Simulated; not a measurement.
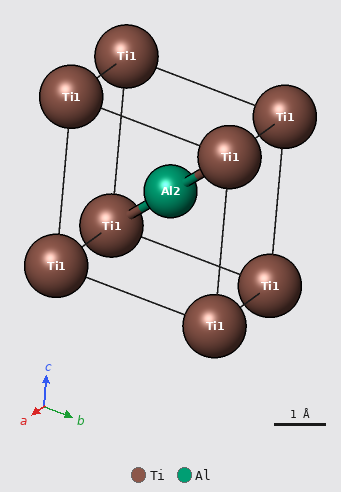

**Figure 1.** The input geometry of the first run (ball-and-stick view of the cell of the calculation, seen slightly off an axis; atoms are numbered from 1 in the order of the input). An atom can appear more than once, as a periodic image. Near neighbours in the periodic cell (some may lie outside the picture): Ti has 2 Al at 1.96 Å; Al has 2 Ti at 1.96 Å.

**TiAl: a changed input and its effect**

System: TiAl (R-3m, 2 atoms in the cell).
Method of the first run: DFT PBEsol, scalar-relativistic, plane waves, PAW, no spin polarisation.

The structure derives from a Materials Project entry. Text and figures count atoms from 1; the logs count them from 0 in places.

Input, the first run:
```yaml
crystal:
  lattice:
    - [3.2666375318, -0.5025596203, -0.5025596203]
    - [-0.5025596203, 3.2666375318, -0.5025596203]
    - [-0.5025596203, -0.5025596203, 3.2666375318]
  atoms:
    - { symbol: Ti, position: [0.0, 0.0, 0.0] }
    - { symbol: Al, position: [0.5, 0.5, 0.5] }
basis:
  ecutwfc: 420
kpoints:
  mp_grid: { grid: [16, 16, 16] }
hamiltonian:
  xc: pbesol
scf:
  occupations: { method: gaussian, width: 0.15 }
output:
  forces: true
  stress: true
  eigenvalues: true
```

Command:
```bash
dft run input.yaml --threads 1 --pin off --max-ram 2560MiB --backend cpu --events-out ev --progress --plain --runs-dir out
```

Hardware: 1 thread of AMD EPYC (Zen 5), 32 GiB of memory available, shared host.

Output, shortened to warnings, some set-up lines, iterations and results (the first run):
```
Basis set: ecut = 420 eV, 635 PW (Γ), exchange–correlation on 48×48×48 points (8 copies of the dense FFT grid, shifted against one another)
Symmetry: 12 space group operations
k-points: 417 of 4096
Initial density: superposition of atomic densities (neutral atoms: chi_scale 0, normalization atom), corrected by the library's trained network
[...]
SCF iter   1: F=—  HF=-2993.498024 eV  |F-HF|=—  |Δ(HF+E_count)|=         —  Δρ=1.17e-2  dr2=4.13e-2  ethr=1.77e-3  ⟨swp⟩=5.0  Hψ=27976  notcnv=0
SCF iter   2: F=—  HF=-2993.488558 eV  |F-HF|=—  |Δ(HF+E_count)|=   9.47e-3  Δρ=5.35e-3  dr2=7.55e-3  ethr=2.75e-4  ⟨swp⟩=2.0  Hψ=9420  notcnv=0  defer=10
SCF iter   3: F=—  HF=-2993.486414 eV  |F-HF|=—  |Δ(HF+E_count)|=   2.14e-3  Δρ=1.44e-3  dr2=1.06e-3  ethr=5.03e-5  ⟨swp⟩=2.1  Hψ=8138  notcnv=0  defer=10
SCF iter   4: F=—  HF=-2993.486184 eV  |F-HF|=—  |Δ(HF+E_count)|=   2.30e-4  Δρ=5.65e-4  dr2=6.45e-5  ethr=7.07e-6  ⟨swp⟩=2.1  Hψ=6048  notcnv=0  defer=10
SCF iter   5: F=—  HF=-2993.486178 eV  |F-HF|=—  |Δ(HF+E_count)|=   5.94e-6  Δρ=1.37e-4  dr2=4.33e-6  ethr=4.30e-7  ⟨swp⟩=2.4  Hψ=8332  notcnv=0  defer=10
SCF iter   6: F=—  HF=-2993.486177 eV  |F-HF|=—  |Δ(HF+E_count)|=   6.27e-7  Δρ=2.01e-5  dr2=1.32e-7  ethr=2.89e-8  ⟨swp⟩=2.8  Hψ=7875  notcnv=0  defer=10
SCF iter   7: F=-2993.486177 eV  HF=-2993.486177 eV  |F-HF|=1.49e-9  |Δ(HF+E_count)|=   2.03e-8  Δρ=3.43e-6  dr2=2.94e-9  ethr=6.67e-10  ⟨swp⟩=5.1  Hψ=21460  notcnv=0
SCF 1 converged in 7 iterations: F = -2993.486177 eV  dr2 = 2.94e-9
SCF converged after 7 iterations
Free energy (F): -2993.486177 eV
Harris-Foulkes:  -2993.486177 eV  (|F-HF|=1.49e-9)
Internal energy: -2993.454997 eV  (E = F + TS)
E sigma→0 (E₀):  -2993.470587 eV
Entropy (-TS):   -0.031180 eV (-15.590 meV/atom)
Fermi energy:    10.734770 eV
--- Per-component energies (eV) ---
  E_band       = -162.952987
  E_kinetic    = 306.625360
  E_local      = -1077.860975  (includes V_loc(G=0)·N_el)
  E_nonlocal   = 28.524567
  E_hartree    = 457.074572
  E_xc         = -137.844151
  E_vxc        = -152.768641  (∫ρ·V_xc dr)
  E_paw        = -1482.515425  (= ΣΔE_a)
  E_vpaw       = -181.621757  (= ΣTr[D̂ρ^β])
  E_aug_tail   = 0.000120  (compensation charges beyond the density's cutoff)
  E_ewald      = -1087.617589
  E_core_change = 0.158523  (= ΣΔE_core)
  E_smearing   = -0.031180  (= −TS)
  E_closure    = 0.000000  (closes the sum)
  Σ components = -2993.486177   (vs F -2993.486177, Δ=0.00e0)
--- Forces (eV/Å), atoms counted from 1 ---
  atom   1  Ti    -0.00000000     0.00000000     0.00000000
  atom   2  Al    -0.00000000     0.00000000     0.00000000
  max |Σ_I F_I| component: 4.27e-31 eV/Å
--- Stress (GPa, compression-positive) ---
       37.926212      63.959750      63.959750
       63.959750      37.926212      63.959750
       63.959750      63.959750      37.926212
  P = ⅓ Tr σ = 37.9262 GPa (379.262 kbar)
```

The input of the second run differs as follows (lines with − go, lines with + come):
```diff
-    - [3.2666375318, -0.5025596203, -0.5025596203]
-    - [-0.5025596203, 3.2666375318, -0.5025596203]
-    - [-0.5025596203, -0.5025596203, 3.2666375318]
+    - [3.2190510025, -0.3444740925, -0.3444740925]
+    - [-0.3444740925, 3.2190510025, -0.3444740925]
+    - [-0.3444740925, -0.3444740925, 3.2190510025]
```

How does the second run compare with the first run?

With the same functional and potentials, the second run lies 1661.4 meV per atom lower. The pressure goes from 37.93 to 15.05 GPa. The SCF takes 6 iterations against 7. The plane waves at Γ go from 635 to 653.

Output, shortened to warnings, some set-up lines, iterations and results (the second run):
```
Basis set: ecut = 420 eV, 653 PW (Γ), exchange–correlation on 48×48×48 points (8 copies of the dense FFT grid, shifted against one another)
Symmetry: 12 space group operations
k-points: 417 of 4096
Initial density: superposition of atomic densities (neutral atoms: chi_scale 0, normalization atom), corrected by the library's trained network
[...]
SCF iter   1: F=—  HF=-2996.817979 eV  |F-HF|=—  |Δ(HF+E_count)|=         —  Δρ=9.08e-3  dr2=2.63e-2  ethr=1.77e-3  ⟨swp⟩=5.0  Hψ=26977  notcnv=0
SCF iter   2: F=—  HF=-2996.812284 eV  |F-HF|=—  |Δ(HF+E_count)|=   5.69e-3  Δρ=5.05e-3  dr2=1.26e-2  ethr=1.76e-4  ⟨swp⟩=1.0  Hψ=8340  notcnv=0
SCF iter   3: F=—  HF=-2996.809012 eV  |F-HF|=—  |Δ(HF+E_count)|=   3.27e-3  Δρ=7.10e-4  dr2=1.18e-4  ethr=8.40e-5  ⟨swp⟩=2.2  Hψ=6056  notcnv=0  defer=2
SCF iter   4: F=—  HF=-2996.808997 eV  |F-HF|=—  |Δ(HF+E_count)|=   1.48e-5  Δρ=1.22e-4  dr2=2.07e-6  ethr=7.89e-7  ⟨swp⟩=2.6  Hψ=8241  notcnv=0  defer=2
SCF iter   5: F=—  HF=-2996.809011 eV  |F-HF|=—  |Δ(HF+E_count)|=   1.40e-5  Δρ=1.40e-5  dr2=2.75e-8  ethr=1.38e-8  ⟨swp⟩=2.6  Hψ=7535  notcnv=0  defer=2
SCF iter   6: F=-2996.809011 eV  HF=-2996.809011 eV  |F-HF|=3.58e-10  |Δ(HF+E_count)|=   1.72e-9  Δρ=1.28e-6  dr2=4.14e-10  ethr=1.83e-10  ⟨swp⟩=1.3  Hψ=15077  notcnv=0
SCF 1 converged in 6 iterations: F = -2996.809011 eV  dr2 = 4.14e-10
SCF converged after 6 iterations
Free energy (F): -2996.809011 eV
Harris-Foulkes:  -2996.809011 eV  (|F-HF|=3.58e-10)
Internal energy: -2996.781847 eV  (E = F + TS)
E sigma→0 (E₀):  -2996.795429 eV
Entropy (-TS):   -0.027165 eV (-13.582 meV/atom)
Fermi energy:    10.906692 eV
--- Per-component energies (eV) ---
  E_band       = -162.234163
  E_kinetic    = 301.064738
  E_local      = -1042.967169  (includes V_loc(G=0)·N_el)
  E_nonlocal   = 23.898623
  E_hartree    = 442.733900
  E_xc         = -137.215258
  E_vxc        = -152.042409  (∫ρ·V_xc dr)
  E_paw        = -1479.751850  (= ΣΔE_a)
  E_vpaw       = -177.655124  (= ΣTr[D̂ρ^β])
  E_aug_tail   = 0.000106  (compensation charges beyond the density's cutoff)
  E_ewald      = -1104.703459
  E_core_change = 0.158523  (= ΣΔE_core)
  E_smearing   = -0.027165  (= −TS)
  E_closure    = 0.000000  (closes the sum)
  Σ components = -2996.809011   (vs F -2996.809011, Δ=0.00e0)
--- Forces (eV/Å), atoms counted from 1 ---
  atom   1  Ti    -0.00000000    -0.00000000    -0.00000000
  atom   2  Al     0.00000000    -0.00000000     0.00000000
  max |Σ_I F_I| component: 4.60e-31 eV/Å
--- Stress (GPa, compression-positive) ---
       15.051252      36.125411      36.125411
       36.125411      15.051252      36.125411
       36.125411      36.125411      15.051252
  P = ⅓ Tr σ = 15.0513 GPa (150.513 kbar)
```

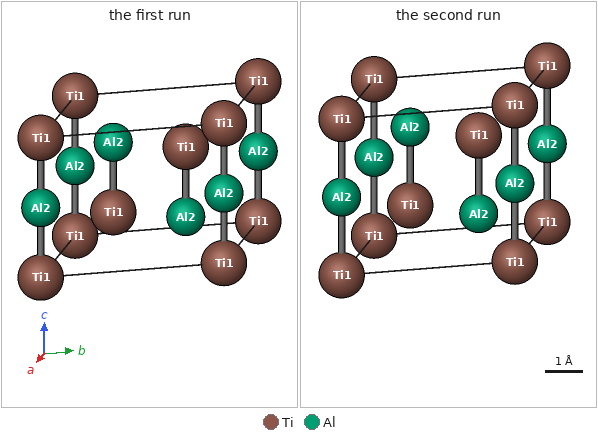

**Figure 2.** The two input geometries at one scale (ball-and-stick view of the cell 3 times as large as that of the calculation, set on its symmetry axes, seen slightly off an axis). The atoms keep their places relative to the cell (all moves are under 0.005 Å). The drawn cell changes at constant volume: a = b 5.330 → 5.040 Å (−5.5 %), c 3.917 → 4.382 Å (+11.9 %). Among the contacts that change: Ti1–Al2 1.959 → 2.191 Å.

The two runs side by side:

| quantity | the first run | the second run |
| --- | --- | --- |
| outcome | converged | converged |
| free energy per atom (eV) | −1496.7431 | −1498.4045 |
| energy per atom, smearing taken to zero (eV) | −1496.7353 | −1498.3977 |
| gap on the mesh (eV) | 0.00 | 0.00 |
| pressure (GPa) | 37.93 | 15.05 |
| largest force (eV/Å) | 0.000 | 0.000 |
| SCF iterations | 7 | 6 |
| irreducible k-points | 417 | 417 |
| plane waves at Γ | 635 | 653 |
| wall time (shared host) | 3 s | 3.7 s |

For the first run: The cell is under a pressure of 38 GPa at this level, so it is not at its volume of zero pressure. For the second run: The cell is under a pressure of 15.1 GPa at this level, so it is not at its volume of zero pressure.
